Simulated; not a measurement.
# Calculations on TiB

### Relaxation

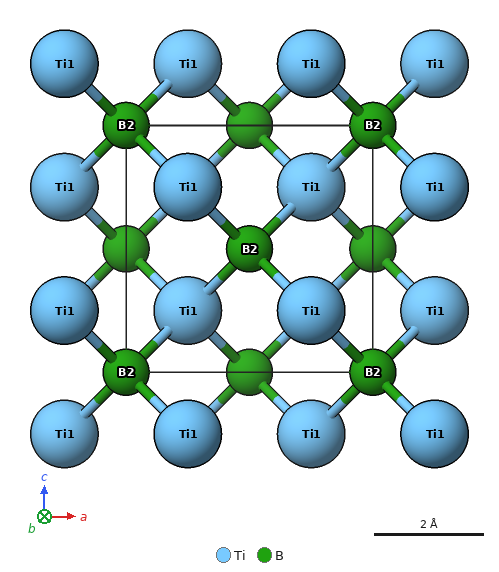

This is the input geometry for a relaxation of a crystal of TiB (set up in F-43m). The picture is a ball-and-stick view of the conventional cell (4 times the calculation's cell), seen along the b axis. Lengths and directions refer to the drawn axes.

Case: relaxed at 40 GPa.

Level of theory: DFT PBEsol, scalar-relativistic, plane waves, PAW.

Input
```yaml
crystal:
  lattice:
    - [0.0, 2.2770932925, 2.2770932925]
    - [2.2770932925, 0.0, 2.2770932925]
    - [2.2770932925, 2.2770932925, 0.0]
  atoms:
    - { symbol: Ti, position: [0.75, 0.75, 0.75] }
    - { symbol: B, position: [0.0, 0.0, 0.0] }
basis:
  ecutwfc: 420
kpoints:
  mp_grid: { grid: [16, 16, 16] }
hamiltonian:
  xc: pbesol
scf:
  occupations: { method: gaussian, width: 0.1 }
output:
  forces: true
  stress: true
  eigenvalues: true
relax:
  adjacent_minimum: "off"
  f_tol: 0.008
  max_steps: 50
  cell: { stress_tol: 0.08, p_target: 40.0 }
```

Command:
```bash
dft run input.yaml --threads 1 --pin off --max-ram 2560MiB --backend cpu --events-out ev --progress --plain --runs-dir out
```

> What does the optimiser find from here?

No atom moves by more than 0.005 Å relative to the cell. The drawn cell changes as follows: a = b = c 4.554 → 4.527 Å (−0.6 %); the volume changes by −1.8 %. Some distances before and after: Ti1–B2 1.972 → 1.960 Å. The space group stays F-43m (No. 216). After 2 accepted moves (3 points after the start) the energy has risen by 49.3 meV per atom. With the target pressure of 40 GPa, the enthalpy E + pV changes by −2.7 meV per atom. All forces vanish by symmetry, so only the cell relaxes. Pressure: 35.93 GPa at the start and 40.00 GPa at the end. At 1 point the geometry stayed and the basis and grid were re-selected for the new cell (energy shift of 0.1 meV per atom at most each time).

### Relaxation

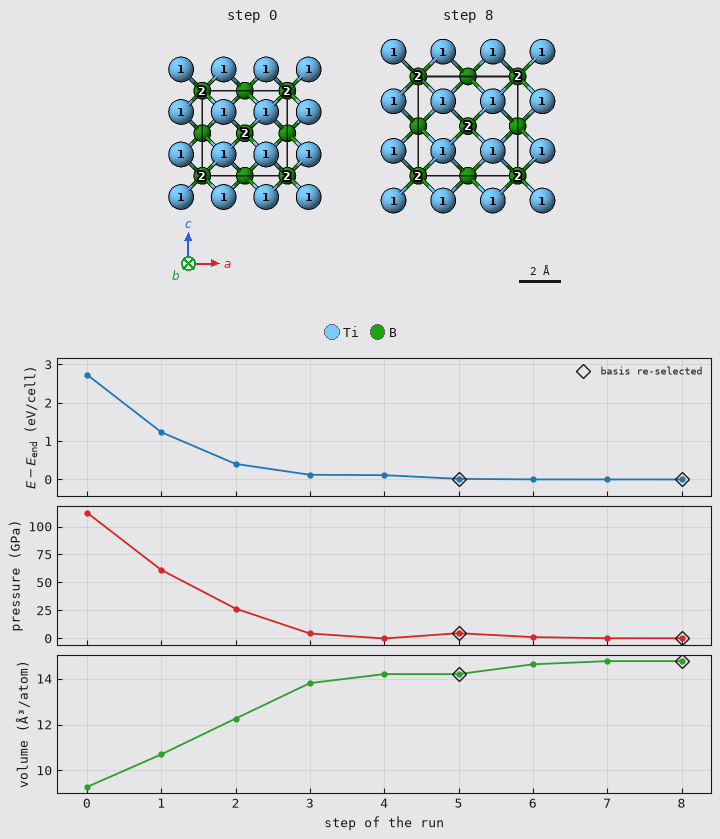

First and last geometry of a relaxation of a crystal of TiB (set up in F-43m) (coarse preliminary run), with the history of the run. A ball-and-stick model of the conventional cell (4 times the calculation's cell), seen along the b axis. Lengths and directions refer to the drawn axes.

The calculation used DFT PBEsol, scalar-relativistic, plane waves, PAW. (plane-wave cutoff 420 eV; k-point mesh 8 × 8 × 8; occupations gaussian; smearing width 0.1 eV; no spin polarisation; cell and atoms relaxed; force threshold 0.05 eV/Å; at most 80 steps)

What do the curves and the structures tell?

Answer. It converged. No atom moves by more than 0.005 Å relative to the cell. Cell: a = b = c 4.202 → 4.907 Å (+16.8 %). Volume +59.2 %. Among the contacts that change: Ti1–Ti1 2.971 → 3.470 Å, Ti1–B2 1.820 → 2.125 Å. The space group stays F-43m (No. 216). The energy falls by 2.737 eV per cell of the calculation in 6 accepted moves (8 points after the start). All forces vanish by symmetry, so only the cell relaxes. The pressure goes from 112.45 to 0.06 GPa. The SCF was repeated twice at an unchanged geometry on a basis and grid sized afresh for the cell, which shifted the energy by 96.3 meV per cell of the calculation at most. Cost: 9.6 s on 1 thread of Arm Neoverse V2, on a shared host, peak memory 0.29 GiB.

```json
{"step": "0", "E − E(0), meV/atom": "0.00", "pressure, GPa": "112.45", "volume, Å³/atom": "9.274", "note": ""}
{"step": "1", "E − E(0), meV/atom": "-751.46", "pressure, GPa": "61.18", "volume, Å³/atom": "10.698", "note": ""}
{"step": "2", "E − E(0), meV/atom": "-1165.22", "pressure, GPa": "26.62", "volume, Å³/atom": "12.260", "note": ""}
{"step": "3", "E − E(0), meV/atom": "-1307.18", "pressure, GPa": "4.37", "volume, Å³/atom": "13.808", "note": ""}
{"step": "4", "E − E(0), meV/atom": "-1312.09", "pressure, GPa": "-0.12", "volume, Å³/atom": "14.200", "note": ""}
{"step": "5", "E − E(0), meV/atom": "-1360.26", "pressure, GPa": "4.61", "volume, Å³/atom": "14.200", "note": "same geometry, new basis"}
{"step": "6", "E − E(0), meV/atom": "-1367.57", "pressure, GPa": "1.12", "volume, Å³/atom": "14.627", "note": ""}
{"step": "7", "E − E(0), meV/atom": "-1368.00", "pressure, GPa": "0.08", "volume, Å³/atom": "14.766", "note": ""}
{"step": "8", "E − E(0), meV/atom": "-1368.29", "pressure, GPa": "0.06", "volume, Å³/atom": "14.766", "note": "same geometry, new basis"}
```

### A change

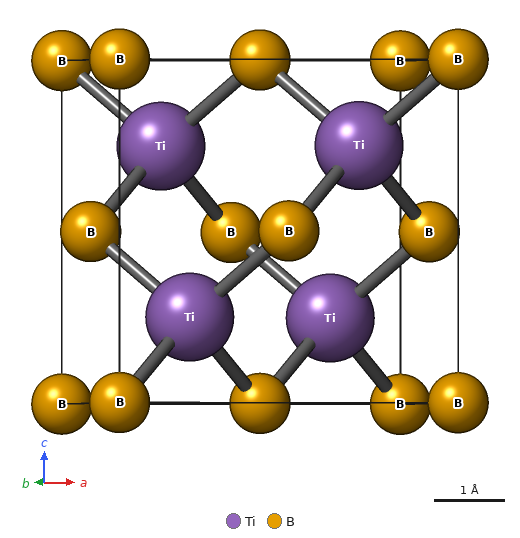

This is a crystal of TiB (set up in F-43m). The picture is a ball-and-stick view of the conventional cell (4 times the calculation's cell), seen from a free direction. Lengths and directions refer to the drawn axes.

Level of theory: DFT PBEsol, scalar-relativistic, plane waves, PAW. (plane-wave cutoff 420 eV; occupations gaussian; smearing width 0.1 eV; no spin polarisation) The k-mesh is chosen for each cell (14×14×14, 16×16×16).

The variant: The crystal is put under a hydrostatic pressure of 40 GPa. Cell and atoms are relaxed at that pressure.

Predict the response.

Answer. Cell: a = b = c 4.907 → 4.527 Å (−7.7 %). Volume −21.5 %. The atoms keep their places relative to the cell (all moves are under 0.005 Å). Near-neighbour distances before and after: B–Ti 2.125 → 1.960 Å. The space group stays F-43m (No. 216). Energy change: +330 meV per atom. (The two runs use different k-meshes.) The pressure goes from 0.0 to 40.0 GPa.

The changed structure in the same view:

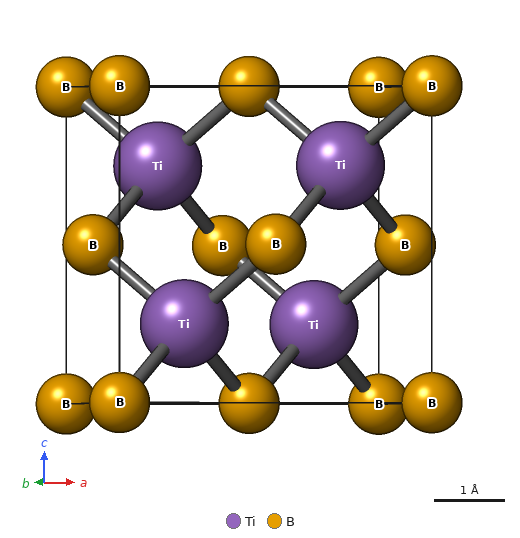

### Series

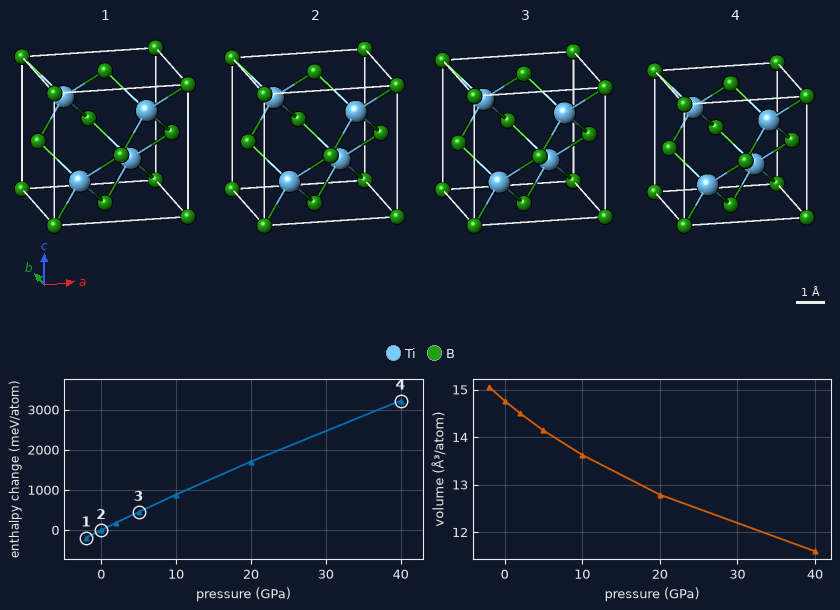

Members of a series of calculations on solid TiB (set up in F-43m), marked on the first curve. The picture is a ball-and-stick view of the conventional cell (4 times the calculation's cell), seen slightly off an axis. Lengths and directions refer to the drawn axes.

All numbers below come from an electronic-structure code, DFT PBEsol, scalar-relativistic, plane waves, PAW. (plane-wave cutoff 420 eV; occupations gaussian; smearing width 0.1 eV; no spin polarisation) The k-mesh is chosen for each cell (14×14×14, 16×16×16).

> Describe the series.

The structure is relaxed at several pressures. 1 (pressure −2.0 GPa): enthalpy change −186 meV/atom, volume 15.06 Å³ per atom. 2 (pressure 0.0 GPa): enthalpy change 0.0 meV/atom, volume 14.77 Å³ per atom. 3 (pressure 5.0 GPa): enthalpy change 451 meV/atom, volume 14.14 Å³ per atom. 4 (pressure 40.0 GPa): enthalpy change 3226 meV/atom, volume 11.60 Å³ per atom. The rest compares 1 with 4. Cell: a = b = c 4.939 → 4.527 Å (−8.3 %). Volume −23.0 %. Among the bonded contacts that change: B–Ti 2.138 → 1.960 Å.
